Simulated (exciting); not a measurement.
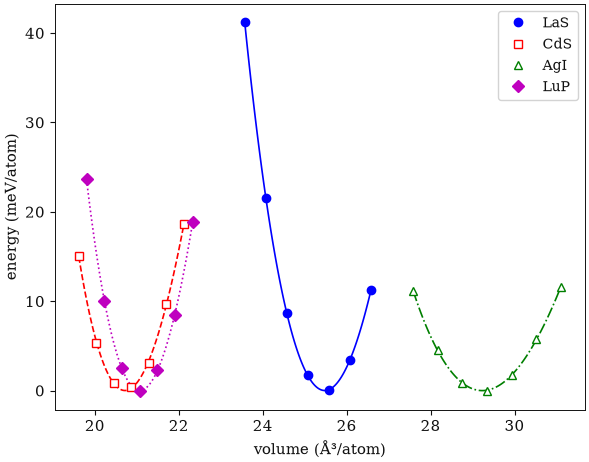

The picture above shows the energy against volume, with one curve for each compound, for AgI, CdS, LaS and LuP (all in space group Fm-3m (No. 225)).

Computed with exciting sodium: all-electron LAPW DFT, no spin polarisation; energies at scaled volumes of the given cell, shape and fractions fixed, counted from the fit's minimum, third-order Birch-Murnaghan fit. Level: PBE.

```csv
setting,value
k mesh,8×8×8
occupations,Fermi–Dirac
smearing width,0.05 eV
potentials,"all electron LAPW+lo, shipped species files"
```

> Order the curves by fitted equilibrium volume, smallest first.

CdS 20.717, LuP 21.071, LaS 25.479, AgI 29.232 Å³/atom.

> Order the curves by fitted bulk modulus, smallest first.

AgI 34.7, CdS 72.7, LaS 81.2, LuP 88.7 GPa.

Time and hardware: 28 of the runs behind this (PBE equation of state; inputs of 2 atoms) took 55 s to 1.9 min of wall time each (median 68 s), on one thread of Arm Neoverse V1 or Arm Neoverse V2. The hosts were shared with other jobs, which can slow a run.
